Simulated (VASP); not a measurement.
## InAs: optical-spectrum calculation (part 2 of 3)

Continued. System: InAs (F-43m, 2 atoms in the cell). Method: Kohn-Sham DFT of a periodic cell, LDA, VASP PAW LDA potentials, recommended, no spin polarisation (VASP 6.6.1); cutoff 520 eV, 14×14×14 k-mesh, Gaussian smearing of 0.02 eV. The structure derives from an entry of the Crystallography Open Database.

Geometry of the input (Å; fractional positions):
```
0.0000  3.0156  3.0156
3.0156  0.0000  3.0156
3.0156  3.0156  0.0000
In 0.0000  0.0000  0.0000
As 0.2500  0.2500  0.2500
```

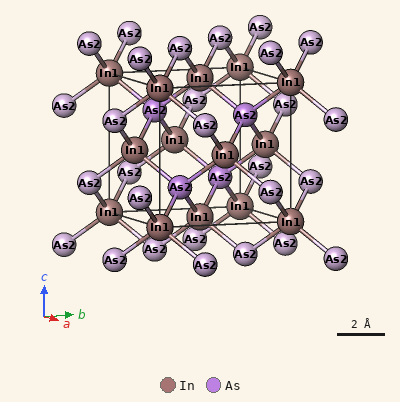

Figure 1. The input geometry (ball-and-stick view of the cell 4 times as large as that of the calculation, set on its symmetry axes, seen slightly off an axis; neighbours outside the cell are drawn fainter; atoms are numbered from 1 in the order of the input). An atom can appear more than once, as a periodic image.

**Parts of OUTCAR, continued**
```
 electrical conductivity sigma (Mega S m-1) (frequency dependency in vasprun.xml)
  --------------------------------------------------------------------------------------
       0.000       0.000      -0.000
       0.000       0.000      -0.000
      -0.000      -0.000       0.000

  frequency dependent IMAGINARY DIELECTRIC FUNCTION (independent particle, no local field effects) density-density
     E(ev)      X         Y         Z        XY        YZ        ZX
  --------------------------------------------------------------------------------------------------------------
     0.00000     0.00000     0.00000     0.00000     0.00000     0.00000     0.00000
     0.73170     7.44770     7.44770     7.44770    -0.00000    -0.00000     0.00000
     1.46341     5.07114     5.07114     5.07114     0.00000     0.00000     0.00000
     2.19511    13.08148    13.08148    13.08148    -0.00000    -0.00000     0.00000
     2.92682    10.09708    10.09708    10.09708    -0.00000    -0.00000    -0.00000
     3.65852    15.16940    15.16940    15.16940     0.00000     0.00000    -0.00000
     4.39022    19.52708    19.52708    19.52708     0.00000     0.00000    -0.00000
     5.12193     6.85526     6.85526     6.85526    -0.00000     0.00000     0.00000
     5.85363     6.47529     6.47529     6.47529     0.00000    -0.00000     0.00000
     6.58534     3.94993     3.94993     3.94993     0.00000    -0.00000     0.00000
     7.31704     3.25085     3.25085     3.25085    -0.00000    -0.00000     0.00000
     8.04874     2.07489     2.07489     2.07489     0.00000     0.00000    -0.00000
     8.78045     1.47739     1.47739     1.47739    -0.00000    -0.00000     0.00000
     9.51215     1.04478     1.04478     1.04478    -0.00000    -0.00000     0.00000
    10.24386     0.82201     0.82201     0.82201     0.00000    -0.00000     0.00000
    10.97556     0.70007     0.70007     0.70007    -0.00000    -0.00000     0.00000
    11.70726     0.52592     0.52592     0.52592    -0.00000    -0.00000     0.00000
    12.43897     0.49355     0.49355     0.49355     0.00000    -0.00000     0.00000
    13.17067     0.44979     0.44979     0.44979    -0.00000    -0.00000     0.00000
    13.90237     0.30444     0.30444     0.30444    -0.00000    -0.00000     0.00000
    14.63408     0.26934     0.26934     0.26934    -0.00000    -0.00000     0.00000
    15.36578     0.22222     0.22222     0.22222    -0.00000    -0.00000     0.00000
    16.09749     0.26914     0.26914     0.26914    -0.00000    -0.00000     0.00000
    16.82919     0.31845     0.31845     0.31845    -0.00000    -0.00000     0.00000
    17.56089     0.26490     0.26490     0.26490    -0.00000    -0.00000     0.00000
    18.29260     0.33032     0.33032     0.33032    -0.00000    -0.00000     0.00000
    19.02430     0.33381     0.33381     0.33381    -0.00000    -0.00000     0.00000
    19.75601     0.32971     0.32971     0.32971    -0.00000    -0.00000     0.00000
    20.48771     0.21227     0.21227     0.21227    -0.00000    -0.00000     0.00000
    21.21941     0.23706     0.23706     0.23706    -0.00000    -0.00000     0.00000
    21.95112     0.16979     0.16979     0.16979     0.00000    -0.00000     0.00000
    22.68282     0.22575     0.22575     0.22575    -0.00000    -0.00000     0.00000
    23.41453     0.19724     0.19724     0.19724    -0.00000    -0.00000     0.00000
    24.14623     0.16240     0.16240     0.16240    -0.00000    -0.00000     0.00000
    24.87793     0.19973     0.19973     0.19973     0.00000    -0.00000     0.00000
    25.60964     0.21331     0.21331     0.21331    -0.00000    -0.00000     0.00000
    26.34134     0.30338     0.30338     0.30338    -0.00000    -0.00000     0.00000
    27.07305     0.23067     0.23067     0.23067    -0.00000    -0.00000     0.00000
    27.80475     0.16694     0.16694     0.16694    -0.00000    -0.00000     0.00000
    28.53645     0.15703     0.15703     0.15703    -0.00000    -0.00000     0.00000
    29.26816     0.20203     0.20203     0.20203     0.00000    -0.00000     0.00000
    29.99986     0.17172     0.17172     0.17172    -0.00000    -0.00000     0.00000
    30.73157     0.17767     0.17767     0.17767     0.00000    -0.00000     0.00000
    31.46327     0.14714     0.14714     0.14714    -0.00000    -0.00000     0.00000
    32.19497     0.19134     0.19134     0.19134    -0.00000    -0.00000     0.00000
    32.92668     0.16227     0.16227     0.16227    -0.00000    -0.00000     0.00000
    33.65838     0.17117     0.17117     0.17117    -0.00000    -0.00000     0.00000
    34.39008     0.15754     0.15754     0.15754    -0.00000    -0.00000     0.00000
    35.12179     0.15742     0.15742     0.15742    -0.00000    -0.00000     0.00000
    35.85349     0.15543     0.15543     0.15543    -0.00000    -0.00000     0.00000
    36.58520     0.16401     0.16401     0.16401    -0.00000    -0.00000     0.00000
    37.31690     0.18349     0.18349     0.18349    -0.00000    -0.00000     0.00000
    38.04860     0.18470     0.18470     0.18470    -0.00000    -0.00000     0.00000
    38.78031     0.16421     0.16421     0.16421     0.00000    -0.00000     0.00000
    39.51201     0.18154     0.18154     0.18154    -0.00000    -0.00000     0.00000
    40.24372     0.20787     0.20787     0.20787    -0.00000    -0.00000     0.00000
    40.97542     0.16864     0.16864     0.16864     0.00000    -0.00000     0.00000
    41.70712     0.17402     0.17402     0.17402    -0.00000    -0.00000     0.00000
    42.43883     0.13446     0.13446     0.13446     0.00000    -0.00000     0.00000
    43.17053     0.13299     0.13299     0.13299    -0.00000    -0.00000     0.00000
    43.90224     0.17515     0.17515     0.17515    -0.00000    -0.00000     0.00000
    44.63394     0.15547     0.15547     0.15547     0.00000    -0.00000     0.00000
    45.36564     0.13151     0.13151     0.13151    -0.00000    -0.00000     0.00000
    46.09735     0.16725     0.16725     0.16725    -0.00000    -0.00000     0.00000
    46.82905     0.13072     0.13072     0.13072    -0.00000    -0.00000     0.00000
    47.56076     0.13785     0.13785     0.13785    -0.00000    -0.00000     0.00000
    48.29246     0.14553     0.14553     0.14553    -0.00000    -0.00000     0.00000
    49.02416     0.12167     0.12167     0.12167    -0.00000    -0.00000     0.00000
    49.75587     0.11820     0.11820     0.11820     0.00000    -0.00000     0.00000
    50.48757     0.11790     0.11790     0.11790     0.00000    -0.00000     0.00000
    51.21928     0.12001     0.12001     0.12001    -0.00000    -0.00000     0.00000
    51.95098     0.12116     0.12116     0.12116    -0.00000    -0.00000     0.00000
    52.68268     0.12078     0.12078     0.12078     0.00000    -0.00000     0.00000
    53.41439     0.09246     0.09246     0.09246     0.00000    -0.00000     0.00000
    54.14609     0.09189     0.09189     0.09189     0.00000    -0.00000     0.00000
    54.87779     0.09128     0.09128     0.09128     0.00000    -0.00000     0.00000
    55.60950     0.11428     0.11428     0.11428    -0.00000    -0.00000     0.00000
    56.34120     0.08733     0.08733     0.08733    -0.00000    -0.00000     0.00000
    57.07291     0.07766     0.07766     0.07766    -0.00000    -0.00000     0.00000
    57.80461     0.06064     0.06064     0.06064    -0.00000    -0.00000     0.00000
    58.53631     0.05590     0.05590     0.05590     0.00000    -0.00000     0.00000
    59.26802     0.05205     0.05205     0.05205    -0.00000    -0.00000     0.00000
    59.99972     0.03786     0.03786     0.03786    -0.00000    -0.00000     0.00000
    60.73143     0.00682     0.00682     0.00682    -0.00000    -0.00000     0.00000
    61.46313     0.00204     0.00204     0.00204    -0.00000    -0.00000     0.00000
    62.19483     0.00138     0.00138     0.00138    -0.00000    -0.00000     0.00000
    62.92654     0.00108     0.00108     0.00108    -0.00000    -0.00000     0.00000
    63.65824     0.00090     0.00090     0.00090    -0.00000    -0.00000     0.00000
    64.38995     0.00078     0.00078     0.00078    -0.00000    -0.00000     0.00000
    65.12165     0.00069     0.00069     0.00069    -0.00000    -0.00000     0.00000
    65.85335     0.00062     0.00062     0.00062    -0.00000    -0.00000     0.00000
    66.58506     0.00056     0.00056     0.00056    -0.00000    -0.00000     0.00000
    67.31676     0.00052     0.00052     0.00052    -0.00000    -0.00000     0.00000
    68.04847     0.00048     0.00048     0.00048    -0.00000    -0.00000     0.00000
    68.78017     0.00044     0.00044     0.00044    -0.00000    -0.00000     0.00000
    69.51187     0.00041     0.00041     0.00041    -0.00000    -0.00000     0.00000
    70.24358     0.00039     0.00039     0.00039    -0.00000    -0.00000     0.00000
    70.97528     0.00037     0.00037     0.00037    -0.00000    -0.00000     0.00000
    71.70699     0.00035     0.00035     0.00035    -0.00000    -0.00000     0.00000
    72.43869     0.00033     0.00033     0.00033    -0.00000    -0.00000     0.00000

  frequency dependent      REAL DIELECTRIC FUNCTION (independent particle, no local field effects) density-density
     E(ev)        X           Y           Z          XY          YZ          ZX
  --------------------------------------------------------------------------------------------------------------
     0.00000    18.21155    18.21155    18.21155    -0.00000    -0.00000     0.00000
     0.73170    14.29848    14.29848    14.29848     0.00000     0.00000     0.00000
     1.46341    17.44727    17.44727    17.44727    -0.00000    -0.00000     0.00000
     2.19511    12.97002    12.97002    12.97002    -0.00000     0.00000     0.00000
     2.92682     8.83862     8.83862     8.83862     0.00000    -0.00000     0.00000
     3.65852    15.88560    15.88560    15.88560     0.00000     0.00000    -0.00000
     4.39022    -5.55278    -5.55278    -5.55278     0.00000     0.00000    -0.00000
     5.12193    -1.54711    -1.54711    -1.54711    -0.00000    -0.00000     0.00000
     5.85363    -5.13204    -5.13204    -5.13204     0.00000    -0.00000    -0.00000
     6.58534    -4.05219    -4.05219    -4.05219    -0.00000     0.00000    -0.00000
     7.31704    -3.01061    -3.01061    -3.01061    -0.00000    -0.00000    -0.00000
     8.04874    -2.34696    -2.34696    -2.34696    -0.00000    -0.00000    -0.00000
     8.78045    -2.11510    -2.11510    -2.11510    -0.00000    -0.00000     0.00000
     9.51215    -1.39200    -1.39200    -1.39200    -0.00000    -0.00000    -0.00000
    10.24386    -1.35644    -1.35644    -1.35644     0.00000    -0.00000    -0.00000
    10.97556    -0.89777    -0.89777    -0.89777    -0.00000    -0.00000    -0.00000
    11.70726    -0.47435    -0.47435    -0.47435    -0.00000    -0.00000    -0.00000
    12.43897    -0.30421    -0.30421    -0.30421    -0.00000    -0.00000    -0.00000
    13.17067    -0.16234    -0.16234    -0.16234    -0.00000    -0.00000     0.00000
    13.90237    -0.07964    -0.07964    -0.07964     0.00000    -0.00000     0.00000
    14.63408     0.10185     0.10185     0.10185    -0.00000    -0.00000    -0.00000
    15.36578     0.29348     0.29348     0.29348    -0.00000    -0.00000    -0.00000
    16.09749     0.41347     0.41347     0.41347    -0.00000    -0.00000    -0.00000
    16.82919     0.34762     0.34762     0.34762    -0.00000     0.00000     0.00000
    17.56089     0.40483     0.40483     0.40483    -0.00000    -0.00000    -0.00000
    18.29260     0.55120     0.55120     0.55120     0.00000    -0.00000     0.00000
    19.02430     0.53860     0.53860     0.53860     0.00000    -0.00000     0.00000
    19.75601     0.45356     0.45356     0.45356    -0.00000    -0.00000     0.00000
    20.48771     0.49967     0.49967     0.49967     0.00000    -0.00000     0.00000
    21.21941     0.57558     0.57558     0.57558    -0.00000    -0.00000    -0.00000
    21.95112     0.62279     0.62279     0.62279     0.00000    -0.00000     0.00000
    22.68282     0.65800     0.65800     0.65800    -0.00000    -0.00000    -0.00000
    23.41453     0.65763     0.65763     0.65763     0.00000    -0.00000     0.00000
    24.14623     0.74561     0.74561     0.74561     0.00000    -0.00000    -0.00000
    24.87793     0.79858     0.79858     0.79858    -0.00000    -0.00000     0.00000
    25.60964     0.79527     0.79527     0.79527    -0.00000    -0.00000    -0.00000
    26.34134     0.73705     0.73705     0.73705    -0.00000    -0.00000    -0.00000
    27.07305     0.69262     0.69262     0.69262     0.00000    -0.00000    -0.00000
    27.80475     0.73906     0.73906     0.73906    -0.00000    -0.00000     0.00000
    28.53645     0.78748     0.78748     0.78748     0.00000    -0.00000    -0.00000
    29.26816     0.79604     0.79604     0.79604     0.00000    -0.00000     0.00000
    29.99986     0.81297     0.81297     0.81297     0.00000    -0.00000    -0.00000
    30.73157     0.75995     0.75995     0.75995     0.00000    -0.00000     0.00000
    31.46327     0.81887     0.81887     0.81887     0.00000    -0.00000    -0.00000
    32.19497     0.82180     0.82180     0.82180     0.00000     0.00000    -0.00000
    32.92668     0.82643     0.82643     0.82643    -0.00000    -0.00000    -0.00000
    33.65838     0.85321     0.85321     0.85321    -0.00000    -0.00000    -0.00000
    34.39008     0.85678     0.85678     0.85678    -0.00000    -0.00000     0.00000
    35.12179     0.85945     0.85945     0.85945     0.00000     0.00000     0.00000
    35.85349     0.86118     0.86118     0.86118     0.00000    -0.00000     0.00000
    36.58520     0.89208     0.89208     0.89208     0.00000    -0.00000    -0.00000
    37.31690     0.85649     0.85649     0.85649    -0.00000    -0.00000     0.00000
    38.04860     0.83357     0.83357     0.83357    -0.00000    -0.00000    -0.00000
    38.78031     0.85610     0.85610     0.85610    -0.00000    -0.00000    -0.00000
    39.51201     0.87659     0.87659     0.87659    -0.00000    -0.00000    -0.00000
    40.24372     0.83465     0.83465     0.83465     0.00000    -0.00000    -0.00000
    40.97542     0.83612     0.83612     0.83612    -0.00000     0.00000     0.00000
    41.70712     0.81925     0.81925     0.81925     0.00000     0.00000     0.00000
    42.43883     0.82347     0.82347     0.82347     0.00000     0.00000     0.00000
    43.17053     0.85554     0.85554     0.85554    -0.00000    -0.00000    -0.00000
    43.90224     0.87071     0.87071     0.87071     0.00000    -0.00000     0.00000
    44.63394     0.81003     0.81003     0.81003     0.00000    -0.00000    -0.00000
    45.36564     0.84421     0.84421     0.84421     0.00000    -0.00000    -0.00000
    46.09735     0.84298     0.84298     0.84298    -0.00000    -0.00000     0.00000
    46.82905     0.82928     0.82928     0.82928    -0.00000     0.00000    -0.00000
    47.56076     0.82939     0.82939     0.82939     0.00000     0.00000    -0.00000
    48.29246     0.82309     0.82309     0.82309     0.00000     0.00000    -0.00000
    49.02416     0.80973     0.80973     0.80973    -0.00000    -0.00000    -0.00000
    49.75587     0.82403     0.82403     0.82403     0.00000    -0.00000    -0.00000
    50.48757     0.83558     0.83558     0.83558    -0.00000    -0.00000     0.00000
    51.21928     0.84259     0.84259     0.84259    -0.00000    -0.00000     0.00000
    51.95098     0.83640     0.83640     0.83640    -0.00000    -0.00000     0.00000
    52.68268     0.83533     0.83533     0.83533    -0.00000     0.00000     0.00000
    53.41439     0.82047     0.82047     0.82047    -0.00000     0.00000     0.00000
    54.14609     0.82569     0.82569     0.82569     0.00000    -0.00000     0.00000
    54.87779     0.84585     0.84585     0.84585    -0.00000    -0.00000    -0.00000
    55.60950     0.81740     0.81740     0.81740    -0.00000    -0.00000     0.00000
    56.34120     0.81887     0.81887     0.81887     0.00000    -0.00000     0.00000
    57.07291     0.80604     0.80604     0.80604     0.00000    -0.00000    -0.00000
    57.80461     0.81183     0.81183     0.81183     0.00000    -0.00000    -0.00000
    58.53631     0.82382     0.82382     0.82382     0.00000     0.00000    -0.00000
    59.26802     0.82219     0.82219     0.82219    -0.00000    -0.00000     0.00000
    59.99972     0.81403     0.81403     0.81403    -0.00000    -0.00000    -0.00000
    60.73143     0.81965     0.81965     0.81965    -0.00000    -0.00000    -0.00000
    61.46313     0.84126     0.84126     0.84126    -0.00000    -0.00000    -0.00000
    62.19483     0.85332     0.85332     0.85332    -0.00000    -0.00000    -0.00000
    62.92654     0.86218     0.86218     0.86218    -0.00000    -0.00000    -0.00000
    63.65824     0.86937     0.86937     0.86937    -0.00000    -0.00000    -0.00000
    64.38995     0.87549     0.87549     0.87549    -0.00000    -0.00000    -0.00000
    65.12165     0.88085     0.88085     0.88085    -0.00000    -0.00000    -0.00000
    65.85335     0.88563     0.88563     0.88563    -0.00000    -0.00000    -0.00000
    66.58506     0.88996     0.88996     0.88996    -0.00000    -0.00000    -0.00000
    67.31676     0.89390     0.89390     0.89390    -0.00000    -0.00000    -0.00000
    68.04847     0.89754     0.89754     0.89754    -0.00000    -0.00000    -0.00000
    68.78017     0.90091     0.90091     0.90091    -0.00000    -0.00000    -0.00000
    69.51187     0.90405     0.90405     0.90405    -0.00000    -0.00000    -0.00000
    70.24358     0.90699     0.90699     0.90699    -0.00000    -0.00000    -0.00000
    70.97528     0.90975     0.90975     0.90975    -0.00000    -0.00000    -0.00000
    71.70699     0.91235     0.91235     0.91235    -0.00000    -0.00000    -0.00000
    72.43869     0.91481     0.91481     0.91481    -0.00000    -0.00000    -0.00000
```

Timing: the VASP run behind this (2 atoms in its input) took 2.7 min of wall time on one MPI rank of AMD EPYC 9R45 (Zen 5). The command was `mpirun -np 1 vasp_std > vasp.out`. The host was shared, so the time is rough.
